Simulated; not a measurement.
# Calculations on Zr2Ni

Part 1: Relaxation

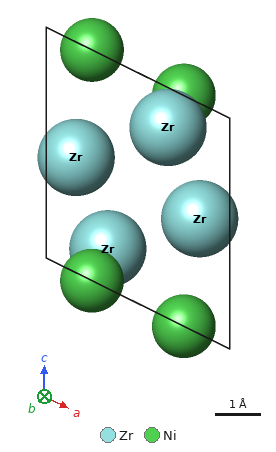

A crystal of Zr$_{2}$Ni (set up in I4/mcm), before the relaxation. A spheres-only model of the cell of the calculation, seen along the b axis.

Case: volume × 1.06, shape and atoms relaxed.

These are results of an electronic-structure code, DFT PBE, scalar-relativistic, plane waves, PAW, not measurements.

The input:
```yaml
crystal:
  lattice:
    - [-3.311083779, 3.311083779, 2.6756704899]
    - [3.311083779, -3.311083779, 2.6756704899]
    - [3.311083779, 3.311083779, -2.6756704899]
  atoms:
    - { symbol: Zr, position: [0.6638553073, 0.1638553073, 0.8277106145] }
    - { symbol: Zr, position: [0.1638553073, 0.3361446927, 0.5] }
    - { symbol: Zr, position: [0.3361446927, 0.8361446927, 0.1722893855] }
    - { symbol: Zr, position: [0.8361446927, 0.6638553073, 0.5] }
    - { symbol: Ni, position: [0.25, 0.25, 0.0] }
    - { symbol: Ni, position: [0.75, 0.75, 0.0] }
basis:
  ecutwfc: 420
kpoints:
  mp_grid: { grid: [10, 10, 10] }
hamiltonian:
  xc: pbe
scf:
  occupations: { method: gaussian, width: 0.1 }
output:
  forces: true
  stress: true
  eigenvalues: true
relax:
  adjacent_minimum: "off"
  f_tol: 0.01
  max_steps: 30
  cell: { stress_tol: 0.1, fix: [volume] }
```

Run as
```bash
dft run input.yaml --threads 1 --pin off --max-ram 2560MiB --backend cpu --events-out ev --progress --plain --runs-dir out
```

Predict the outcome.

The largest moves relative to the cell, 0.008 Å, are those of Zr1, Zr2, Zr3 and Zr4. Zr3 goes along [−1 −1 −2]. Ni stays in place. The drawn cell changes at constant volume: a = b = c 5.393 → 5.390 Å (−0.1 %), α 104.2° → 104.4°, β 104.2° → 104.4°, γ 120.5° → 120.2°. Some distances before and after: Zr1–Zr2 3.445 → 3.459 Å, Ni5–Ni6 2.676 → 2.688 Å, Zr1–Zr2 (another image) 3.502 → 3.490 Å, Zr1–Zr3 3.069 → 3.078 Å. The space group stays I4/mcm (No. 140). The energy falls by 0.2 meV per atom in 2 accepted moves (4 points after the start). The largest force component goes from 0.03 to 0.00058 eV/Å. The pressure goes from −6.26 to −6.16 GPa. The line search rejected the trial step at point 1 of the run, counted from 0. At 1 point the geometry stayed and the basis and grid were re-selected for the new cell (energy shift of less than 0.05 meV per atom at most each time). The run took 2.8 min on 1 thread of Intel(R) Xeon(R) Platinum 8259CL CPU @ 2.50GHz (Skylake/Cascade Lake), on a shared host, peak memory 0.78 GiB.

Part 2: Relaxation

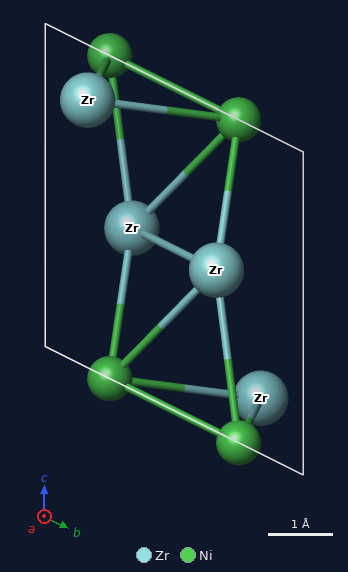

Starting structure of solid Zr2Ni (set up in I4/mcm). Style: ball-and-stick. Shown: the cell of the calculation, along the a axis.

Theory: DFT PBE, scalar-relativistic, plane waves, PAW.

The input:
```yaml
crystal:
  lattice:
    - [-3.24375, 3.24375, 2.6328]
    - [3.24375, -3.24375, 2.6328]
    - [3.24375, 3.24375, -2.6328]
  atoms:
    - { symbol: Zr, position: [0.6641, 0.1641, 0.8282] }
    - { symbol: Zr, position: [0.1641, 0.3359, 0.5] }
    - { symbol: Zr, position: [0.3359, 0.8359, 0.1718] }
    - { symbol: Zr, position: [0.8359, 0.6641, 0.5] }
    - { symbol: Ni, position: [0.25, 0.25, 0.0] }
    - { symbol: Ni, position: [0.75, 0.75, 0.0] }
basis:
  ecutwfc: 420
kpoints:
  mp_grid: { grid: [10, 10, 10] }
hamiltonian:
  xc: pbe
scf:
  occupations: { method: gaussian, width: 0.1 }
output:
  forces: true
  stress: true
  eigenvalues: true
relax:
  adjacent_minimum: "off"
  f_tol: 0.005
  max_steps: 80
  cell: { stress_tol: 0.05 }
```

Run as
```bash
dft run input.yaml --threads 1 --pin off --max-ram 2560MiB --backend cpu --events-out ev --progress --plain --runs-dir out
```

Where does the relaxation end?

After 3 accepted moves (5 points after the start) the energy has fallen by 0.3 meV per atom. Largest force component: 0.037 eV/Å at the start, 0.00014 eV/Å at the end. Pressure: 0.00 GPa at the start and 0.00 GPa at the end. The line search rejected the trial step at point 1 of the run, counted from 0. The SCF was repeated once at an unchanged geometry on a basis and grid sized afresh for the cell, which shifted the energy by less than 0.05 meV per atom at most. The largest moves relative to the cell, 0.008 Å, are those of Zr1, Zr2, Zr3 and Zr4. Zr1 goes along [−1 −1 −2]. Ni stays in place. The drawn cell changes as follows: a = b = c 5.289 → 5.291 Å (0.0 %), α 104.3° → 104.2°, β 104.3° → 104.2°, γ 120.3° → 120.7°; the volume changes by −0.1 %. Among the contacts that change: Zr1–Zr2 3.386 → 3.371 Å, Ni5–Ni6 2.633 → 2.619 Å, Zr1–Zr2 (another image) 3.430 → 3.441 Å, Zr1–Zr3 3.011 → 3.002 Å. The space group stays I4/mcm (No. 140). Cost: 3.5 min on 1 thread of Intel(R) Xeon(R) Platinum 8259CL CPU @ 2.50GHz (Skylake/Cascade Lake) (shared host), peak memory 0.74 GiB.

Part 3: A change

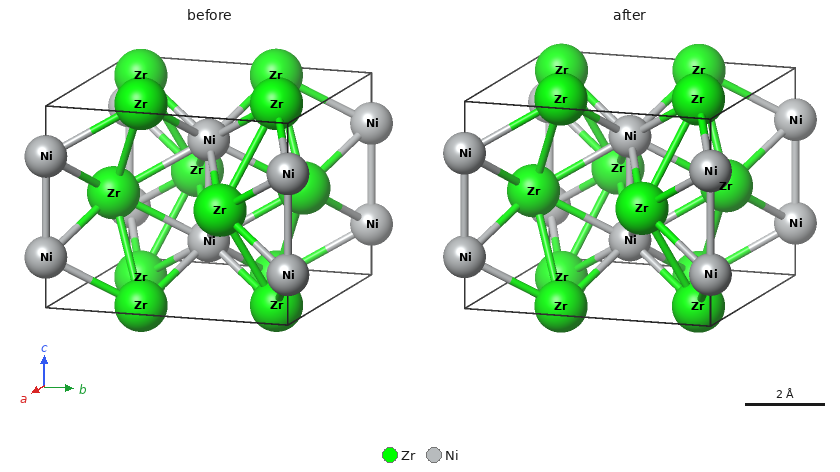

Left: a crystal of Zr₂Ni (set up in I4/mcm). Right: the same structure after one change, at the same scale. A ball-and-stick model of the conventional cell (2 times the calculation's cell), seen slightly off an axis. Lengths and directions refer to the drawn axes.

Theory: DFT PBE, scalar-relativistic, plane waves, PAW. Set-up: plane-wave cutoff 420 eV; k-point mesh 10 × 10 × 10; occupations gaussian; smearing width 0.1 eV; no spin polarisation.

Question: What was changed?

Answer: The volume is changed by +6.0 %. The cell's shape and the atoms are relaxed at that volume.

Question: What does the change do?

Answer: The energy rises by 22.6 meV per atom. Pressure: 0.0 GPa before, −6.2 GPa after. The volume changes by +6.0 %, with a = b 6.501 → 6.606 Å (+1.6 %), c 5.238 → 5.377 Å (+2.7 %). The largest moves relative to the cell, 0.014 Å, are those of Zr atoms. Ni stays in place. Some distances before and after: Zr–Zr 3.002 → 3.078 Å, Ni–Ni 2.619 → 2.688 Å, Zr–Zr 3.066 → 3.125 Å, Ni–Zr 2.763 → 2.810 Å. The space group stays I4/mcm (No. 140).
